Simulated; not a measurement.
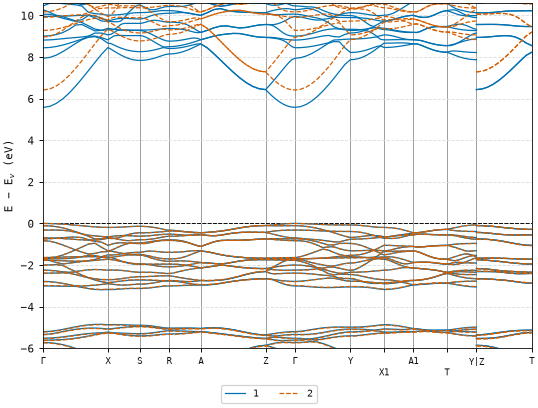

Band structures of SiO₂, space group Ama2 (No. 40), 12 atoms in the primitive cell (a = 8.28 Å, b = 5.06 Å, c = 5.06 Å, α = 121.21°, β = 90.00°, γ = 90.00°), by two methods on the same cell. Each is counted from its own valence-band top.

Which curve is which? The methods: LDA, r2SCAN.

Answer. 1 is LDA; 2 is r2SCAN. LDA gives a gap of 5.58 eV along the path and r2SCAN gives a gap of 6.42 eV along the path.

Settings. LDA: built-in PAW, no spin polarisation, no spin-orbit coupling, 4×6×6 k mesh, 420 eV cutoff, Fermi-Dirac smearing of 0.05 eV. r2SCAN: built-in PAW, no spin polarisation, no spin-orbit coupling, 4×6×6 k mesh, 500 eV cutoff, Fermi-Dirac smearing of 0.05 eV.

In reduced coordinates of the cell that was run, X is (0, 0.329, 0.329), S is (0, 0, 0.5), R is (0.5, 0, 0.5), A is (0.5, 0.329, 0.329), Z is (0.5, 0, 0), Y is (0, −0.5, 0.5), X1 is (0, −0.329, 0.671), A1 is (0.5, −0.329, 0.671) and T is (0.5, −0.5, 0.5). Bands are joined in order of energy. The PAW data sets were made with another functional. LDA, GGA and most meta-GGA functionals understate gaps. The usual form of SiO2 is α-quartz.

Wall times with 12 atoms in the input: r2SCAN band structure, 60 s; LDA band structure, 64 s. They ran on 4 threads of Arm Neoverse V1. The times give a sense of scale, and aren't a controlled comparison. The hosts were shared, and the program was a development build.
